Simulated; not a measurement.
# A series of single points on AlGaP₂

System: AlGaP₂ (P-4m2, 4 atoms in the cell).
Method: DFT LDA, scalar-relativistic, plane waves, PAW, PAW set soft_1, no spin polarisation.

The 6 runs differ only in the geometry, by an even scaling of the cell at fixed fractional positions. The structure derives from a Materials Project entry.

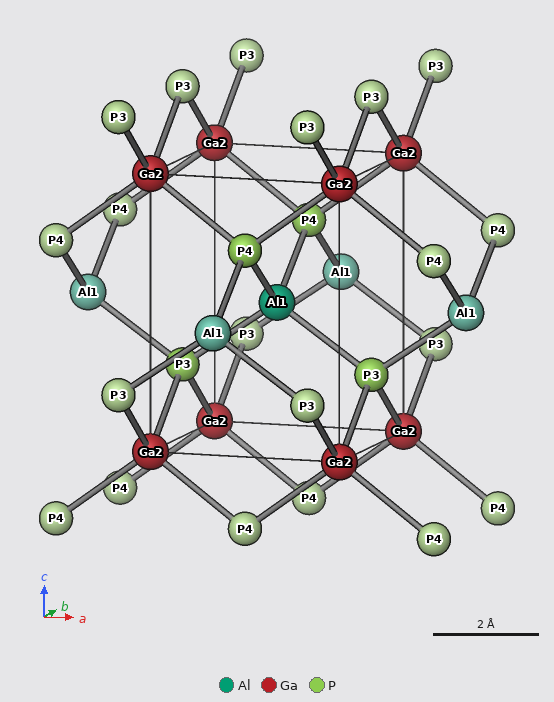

Figure 1. The structure of run 4 (ball-and-stick view of the cell of the calculation, seen slightly off an axis; neighbours outside the cell are drawn fainter; atoms are numbered from 1 in the order of the input).

### Input of run 4
```yaml
crystal:
  lattice:
    - [3.8290364329, 0.0, 0.0]
    - [0.0, 3.8290364329, 0.0]
    - [0.0, 0.0, 5.410425729]
  atoms:
    - { symbol: Al, position: [0.5, 0.5, 0.5] }
    - { symbol: Ga, position: [0.0, 0.0, 0.0] }
    - { symbol: P, position: [0.0, 0.5, 0.258467272] }
    - { symbol: P, position: [0.5, 0.0, 0.741532728] }
basis:
  ecutwfc: 420
kpoints:
  mp_grid: { grid: [8, 8, 6] }
hamiltonian:
  xc: lda
  pseudopotentials: { kind: paw, paw: { folder: soft_1 } }
scf:
  occupations: { method: gaussian, width: 0.05 }
output:
  forces: true
  stress: true
  eigenvalues: true
```

Command:
```bash
dft run input.yaml --threads 1 --pin off --max-ram 2048MiB --backend cpu --events-out ev --progress --plain --runs-dir out
```

Run 3 differs from it as follows:
```diff
-    - [3.8290364329, 0.0, 0.0]
-    - [0.0, 3.8290364329, 0.0]
-    - [0.0, 0.0, 5.410425729]
+    - [3.794665107, 0.0, 0.0]
+    - [0.0, 3.794665107, 0.0]
+    - [0.0, 0.0, 5.3618590702]
```

### Results, with one run withheld

```tsv
run	volume per atom (Å³)	free energy per atom, from the lowest run given (meV)	pressure (GPa)	gap on the mesh (eV)
1	18.245	43.31	9.17	1.20
2	18.774	18.80	5.75	1.23
3	19.302	?	?	?
4	19.831	0.00	0.20	1.30
5	20.360	3.12	−2.04	1.32
6	21.418	29.17	−5.68	1.35
```

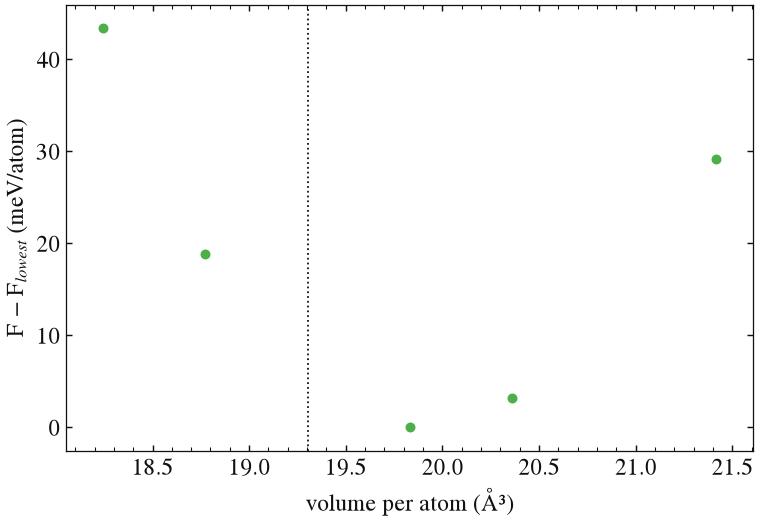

Figure 2. Free energy per atom of the runs given; the dotted line marks run 3.

Fit the runs given and predict run 3.

A cubic polynomial in V^(−2/3) (the Birch–Murnaghan form), fitted to the 5 runs given, misses them by at most 0.01 meV per atom. With x = V^(−2/3) − 0.13723 Å⁻², it reads F = 0.57834 + 1272.2 x + 6.7238e+05 x² + 6.6069e+05 x³ (meV per atom). At run 3 it gives 4.84 meV per atom, and the run itself gives 4.84. The slope of the fit gives a pressure −dF/dV of 2.79 GPa there, and the run prints 2.79 GPa. The fit has its minimum at 19.876 Å³ per atom, where V d²F/dV² gives 89.2 GPa. Cell shape and fractional positions are held, so this is the stiffness under even scaling; the relaxed bulk modulus wasn't computed. The gap on the mesh goes, without turning, from 1.20 eV in run 1 to 1.35 eV in run 6; run 3 has 1.27 eV. These are gaps of this functional on this mesh, which can miss the band edges; they aren't the measured gap.

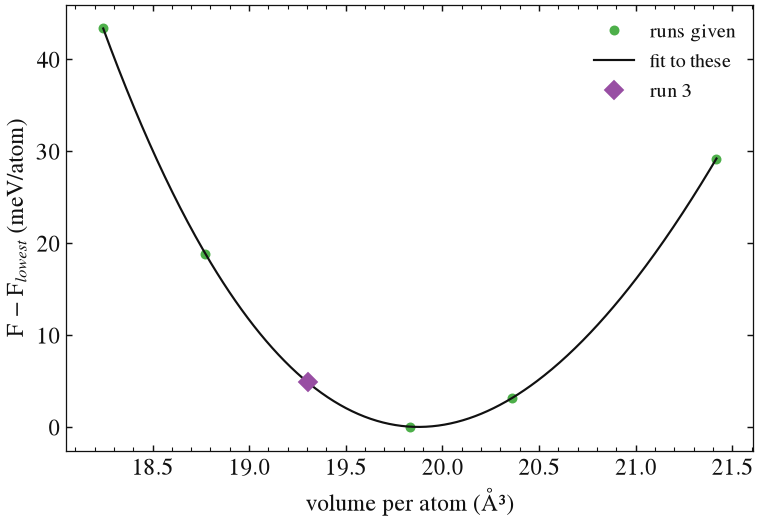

Figure 3. The fit and the withheld run.

### Output, shortened to warnings, some set-up lines, iterations and results (run 3)
```
Warning: [file] the record states the generating functional pbe (its physics header spells it `PBE`), which answers neither for hamiltonian.xc's functional nor for the lda family's — results may be inconsistent (PPs are generated against a specific XC)
Warning: [file] the record states the generating functional pbe (its physics header spells it `PBE`), which answers neither for hamiltonian.xc's functional nor for the lda family's — results may be inconsistent (PPs are generated against a specific XC)
Warning: [file] the record states the generating functional pbe (its physics header spells it `PBE`), which answers neither for hamiltonian.xc's functional nor for the lda family's — results may be inconsistent (PPs are generated against a specific XC)
Basis set: ecut = 420 eV, 1489 PW (Γ)
Symmetry: 8 space group operations
k-points: 60 of 384 (time reversal used)
Initial density: superposition of atomic densities (chi_scale 0.1, normalization cell, long waves kept (reshape's long-wave potential 0.01 eV rms))
[...]
SCF iter   1: F=—  HF=-5674.370041 eV  |F-HF|=—  |Δ(HF+E_count)|=         —  Δρ=4.83e-2  dr2=1.80e0  ethr=3.10e-3  ⟨swp⟩=7.2  Hψ=6544  notcnv=0
SCF iter   2: F=—  HF=-5673.801794 eV  |F-HF|=—  |Δ(HF+E_count)|=   5.68e-1  Δρ=1.99e-2  dr2=2.03e-1  ethr=3.10e-3  ⟨swp⟩=3.0  Hψ=2392  notcnv=0
SCF iter   3: F=—  HF=-5673.753425 eV  |F-HF|=—  |Δ(HF+E_count)|=   4.84e-2  Δρ=6.06e-3  dr2=4.20e-2  ethr=7.82e-4  ⟨swp⟩=3.4  Hψ=1980  notcnv=0
SCF iter   4: F=—  HF=-5673.741926 eV  |F-HF|=—  |Δ(HF+E_count)|=   1.15e-2  Δρ=2.64e-3  dr2=9.45e-3  ethr=1.62e-4  ⟨swp⟩=3.1  Hψ=2295  notcnv=0
SCF iter   5: F=—  HF=-5673.739098 eV  |F-HF|=—  |Δ(HF+E_count)|=   2.83e-3  Δρ=6.82e-4  dr2=1.64e-4  ethr=3.63e-5  ⟨swp⟩=3.0  Hψ=2080  notcnv=0
SCF iter   6: F=—  HF=-5673.739052 eV  |F-HF|=—  |Δ(HF+E_count)|=   4.62e-5  Δρ=1.06e-4  dr2=1.59e-5  ethr=6.31e-7  ⟨swp⟩=2.2  Hψ=1816  notcnv=0
SCF iter   7: F=—  HF=-5673.739043 eV  |F-HF|=—  |Δ(HF+E_count)|=   8.52e-6  Δρ=2.51e-5  dr2=2.47e-7  ethr=6.12e-8  ⟨swp⟩=2.0  Hψ=1800  notcnv=0
SCF iter   8: F=-5673.739043 eV  HF=-5673.739043 eV  |F-HF|=4.81e-9  |Δ(HF+E_count)|=   1.39e-8  Δρ=6.52e-6  dr2=1.70e-8  ethr=3.85e-10  ⟨swp⟩=7.5  Hψ=5573  notcnv=0
SCF 1 converged in 8 iterations: F = -5673.739043 eV  dr2 = 1.70e-8
SCF converged after 8 iterations
Free energy (F): -5673.739043 eV
Harris-Foulkes:  -5673.739043 eV  (|F-HF|=4.81e-9)
Internal energy: -5673.739043 eV  (E = F + TS)
E sigma→0 (E₀):  -5673.739043 eV
Fermi energy:    7.023823 eV
--- Per-component energies (eV) ---
  E_band       = -57.648598
  E_kinetic    = 276.475642
  E_local      = -2008.531969  (includes V_loc(G=0)·N_el)
  E_nonlocal   = -11.947233
  E_hartree    = 1164.305820
  E_xc         = -246.715087
  E_vxc        = -210.787058  (∫ρ·V_xc dr)
  E_paw        = -3420.114764  (= ΣΔE_a)
  E_vpaw       = -431.467714  (= ΣTr[D̂ρ^β])
  E_aug_tail   = -0.000221  (compensation charges beyond the density's cutoff)
  E_ewald      = -1429.230131
  E_core_change = 2.018901  (= ΣΔE_core)
  E_smearing   = -0.000000  (= −TS)
  E_closure    = -0.000000  (closes the sum)
  Σ components = -5673.739043   (vs F -5673.739043, Δ=0.00e0)
--- Forces (eV/Å), atoms counted from 1 ---
  atom   1  Al    -0.00000000     0.00000000     0.00000000
  atom   2  Ga     0.00000000    -0.00000000    -0.00000000
  atom   3  P      0.00000000     0.00000000    -0.78013617
  atom   4  P      0.00000000    -0.00000000     0.78013617
  max |Σ_I F_I| component: 1.65e-16 eV/Å
--- Stress (GPa, compression-positive) ---
        2.987118       0.000000       0.000000
        0.000000       2.987118      -0.000000
        0.000000      -0.000000       2.389076
  P = ⅓ Tr σ = 2.7878 GPa (27.878 kbar)
```

Warnings of the run: the PAW datasets were made with another functional.

Run times: 6 timed runs behind this (LDA single point; inputs of 4 atoms) took 16 to 20 s of wall time each (median 17 s), on one thread of Arm Neoverse N1. The hosts were shared with other jobs. The program was a development build.
